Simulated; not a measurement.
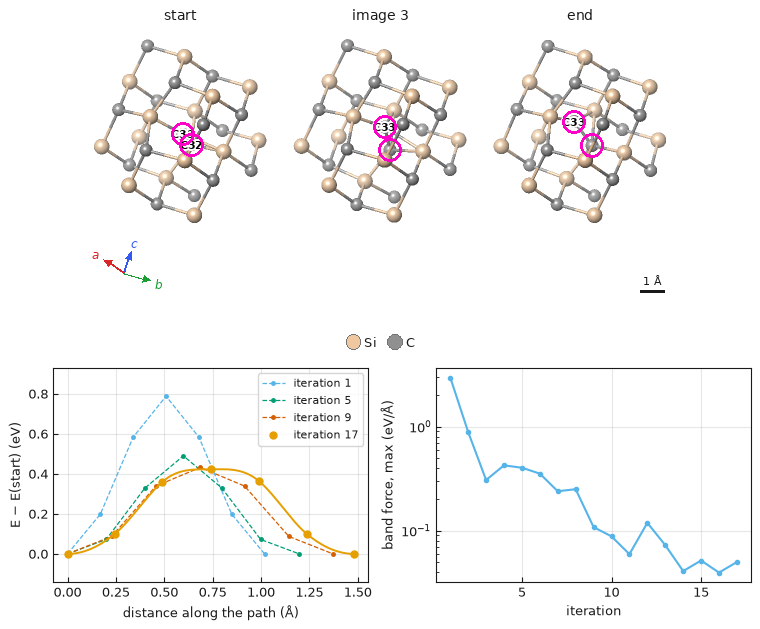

A search for the minimum-energy path of a defect cell of composition Si₁₆C₁₇ (33 atoms in the cell) by the nudged elastic band. Images are numbered from 0 (start) to 6 (end). The plot follows the band through its iterations. The picture is a ball-and-stick view of the atoms within 4.1 Å of the middle of the path, seen from a free direction. The atoms that move most are ringed. Bonds to atoms that aren't drawn are left out.

Theory: DFT PBE, scalar-relativistic, plane waves, PAW. Run with plane-wave cutoff 420 eV; k-point mesh 2 × 2 × 2; Gaussian smearing 0.02 eV; 5 movable images; climbing image.

Q: How did the profile develop, and is the result final?

A: The run is converged, with reservations. The band converged in 17 iterations. The largest component of the band force went from 3 to 0.05 eV/Å. The climbing image converged on the top of the path. Its curvatures weren't checked. The first iteration put the highest image at 0.79 eV. The two ends have the same energy, and the highest point, image 3, lies 0.42 eV above the start.

Limits of the set-up: the k-point mesh may be coarse for a cell with partly filled bands; the periodic images lie only 7.6 Å apart, so the values are limited by the cell's size.

Cost: 3.6 min on 4 threads of Intel(R) Xeon(R) Platinum 8488C (Sapphire Rapids), on a shared host, peak memory 1.4 GiB.
